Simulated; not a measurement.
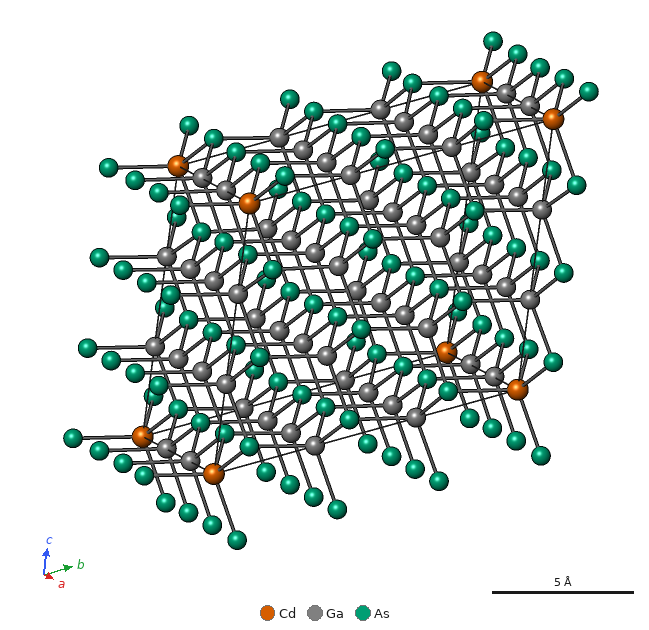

A ball-and-stick picture of a crystal structure, seen from a general direction. One simulation cell is framed, with atoms on its boundary repeated. Some neighbours outside the box are added.

Unit-cell dimensions: a = 11.993 Å, b = 11.993 Å, c = 11.993 Å, α = 60.00°, β = 60.00°, γ = 60.00°.

The composition is CdGa₂₆As₂₇.

What lattice type does the structure have?

Face-centred cubic.

Describe the environment of the Cd atoms.

Four As in a tetrahedral arrangement at about 2.5 Å.

What does the coordination shell of Ga look like?

Four As in a tetrahedral arrangement at about 2.4 Å.

How far does the bonding extend?

The bonds build a three-dimensional framework.

Provenance: a structure as deposited in the Crystallography Open Database, repeated into a supercell with a point defect put in. The atoms were relaxed in a fixed cell with DFT, PBE, plane-wave PAW, scalar-relativistic, frozen cores.

The run behind this (54 atoms in its input) took 4.1 min of wall time on 4 threads of Intel Xeon Platinum 8259CL (Skylake/Cascade Lake), with a peak memory of 5.6 GiB. The host was shared, so the time is rough. The program was a development build.
